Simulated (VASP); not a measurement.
```
Ti Al C
1.0
     4.16994    0.00000    0.00000
     0.00000    4.16994    0.00000
     0.00000    0.00000    4.16994
Ti Al C
3 1 1
Direct
  0.50000 0.50000 0.00000
  0.50000 0.00000 0.50000
  0.00000 0.50000 0.50000
  0.00000 0.00000 0.00000
  0.50000 0.50000 0.50000
```

Space group Pm-3m; a structure from a database of computed crystals, not necessarily the ambient phase.

The calculation used VASP, Kohn-Sham DFT of a periodic cell, PBE, VASP PAW PBE potentials, recommended.

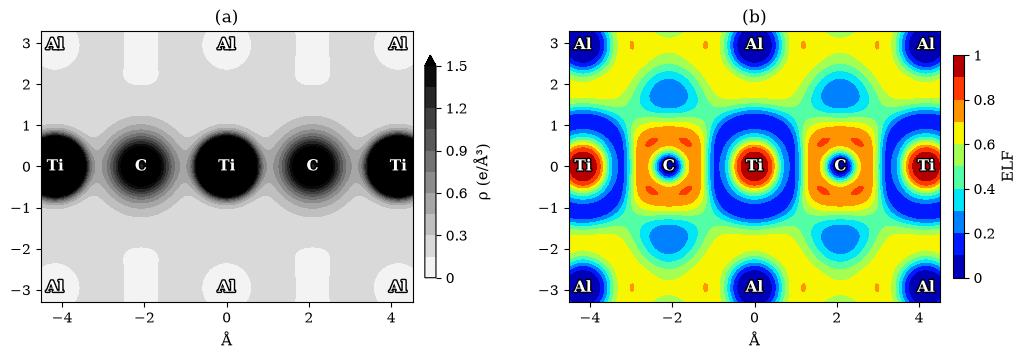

Ti3AlC. (a) valence pseudo-density; (b) ELF on the (011̄) plane of the conventional cell.

The density is the valence pseudo-density of a PAW calculation; it isn't the true density close to the nuclei.

What does the map show?

The plane passes through Ti, Al and C nuclei.
Ti–C (2.08 Å): the density is about 0.56 e/Å³ at the midpoint; the ELF peaks at about 0.75 in the valence shell of C, 0.7 Å from its nucleus, and is about 0.25 at the midpoint.
Ti–Al (2.95 Å): the density is about 0.18 e/Å³ at the midpoint; the ELF is about 0.40 at the midpoint.
Between the atoms the lowest density in this plane is 0.14 e/Å³.
The features right at Ti lie inside the PAW spheres, where the map follows smoothed inner orbitals and isn't to be read closely.

Run time: the PBE single point behind this (5 atoms in its input) took 36 s (wall time) on one MPI rank of Intel Xeon Platinum 8559C (Emerald Rapids). Command: `mpirun -np 1 vasp_std > vasp.out`. The host was shared, so the time is rough.
